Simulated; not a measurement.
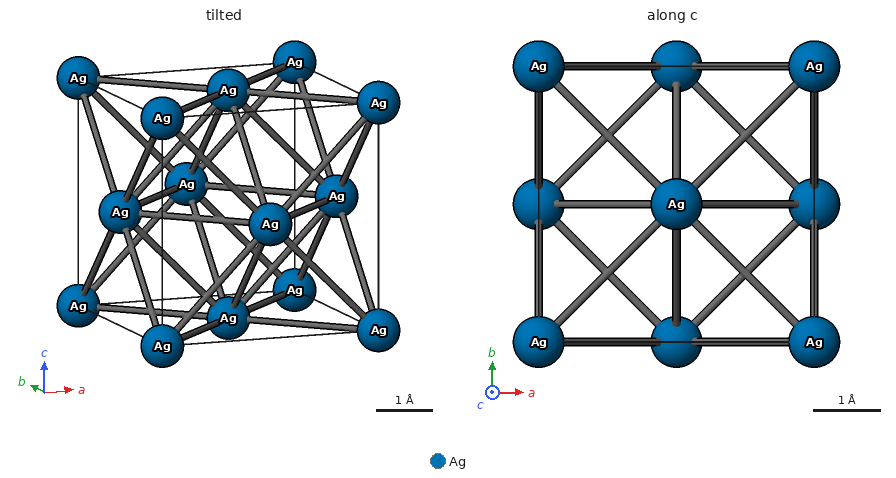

View slightly off an axis and along the c axis, drawn as a ball-and-stick model. The edges of the conventional unit cell are marked.

Ag, face-centred cubic (Cu type), space group Fm-3m (No. 225), a = 4.147 Å, b = 4.147 Å, c = 4.147 Å, α = 90.00°, β = 90.00°, γ = 90.00°. Its origin is a structure as deposited in the Crystallography Open Database. Earlier steps of the study, as a rule a relaxation of our own, may have changed the cell and positions, so they can lie some per cent off the listed ones. It went into a calculation with the program.

This one geometry was computed with an electronic-structure code (DFT, plane waves, PAW) at four levels of theory: PBE, r2SCAN, PBE with spin-orbit coupling and LDA.

### Which level gives the highest pressure at this volume, and what does that say about its equilibrium volume?

Highest: PBE (0.0 GPa) and PBE with spin-orbit coupling (-0.1 GPa), which points to the largest equilibrium volume. Lowest, with the smallest volume: LDA (-11.0 GPa). Levels within 0.5 GPa of each other can't be told apart.

### How does the band gap change with the level of theory?

All levels give a metal.

### Collect the results in a table.

| level | cutoff (eV) | k-mesh of the run's cell | gap (eV) | pressure (GPa) |
| --- | --- | --- | --- | --- |
| PBE | 420 | 18×18×18 | metal | 0.0 |
| r2SCAN | 500 | 18×18×18 | metal | -3.0 |
| PBE with spin-orbit coupling | 420 | 18×18×18 | metal | -0.1 |
| LDA | 420 | 18×18×18 | metal | -11.0 |

Gaps are taken on the k-mesh, the band path or extra points of each run.

Wall times: PBE single point, 9.6 s; LDA single point, 12 s; r2SCAN single point, 20 s; PBE single point with spin-orbit coupling, 21 s. They ran on one thread of Intel Xeon Platinum 8259CL (Skylake/Cascade Lake) or Intel Xeon Platinum 8375C (Ice Lake). Launch command: `dft run input.yaml --threads 1 --pin off --max-ram 2560MiB --backend cpu --events-out ev --progress --plain --runs-dir out`. This isn't a like-for-like benchmark. The hosts were shared with other jobs. The program was a development build.
